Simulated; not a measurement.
HoN (Fm-3m, No. 225): the geometry given to an electronic-structure calculation, possibly off equilibrium.

Space group Fm-3m (No. 225). a = 4.874 Å, b = 4.874 Å, c = 4.874 Å, α = 90.00°, β = 90.00°, γ = 90.00°
| atom | site | symmetry | x | y | z |
| --- | --- | --- | --- | --- | --- |
| Ho | 4a | m-3m | 0.0000 | 0.0000 | 0.0000 |
| N | 4b | m-3m | 0.5000 | 0.0000 | 0.0000 |

### What will a dark-field STEM-like image along [221] show? Simulation: incoherent imaging, intensity Z^1.8 per atom, probe width 0.69 Å, thin sample. The probe carries 25 % of its weight in a tail 2.5 times as wide. The display is stretched by a gamma of 0.8; percentages refer to the linear signal. Shot noise and a slight drift were added.

The columns repeat on a centred rectangular net of 1.15 × 3.45 Å (plane group c2mm). All columns are alike (Ho + N). The shortest distance between visible columns is 1.15 Å in projection. Along the beam the structure repeats every 14.62 Å.

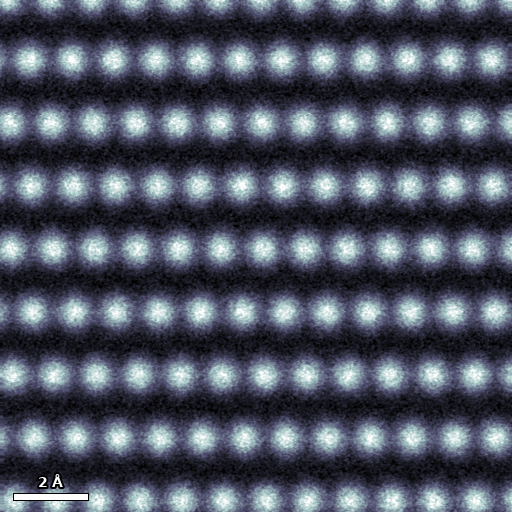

The simulated image.

The calculation behind this (2 atoms in its input) took 2.4 s of wall time on 2 threads (processor not recorded). The program was a development build.
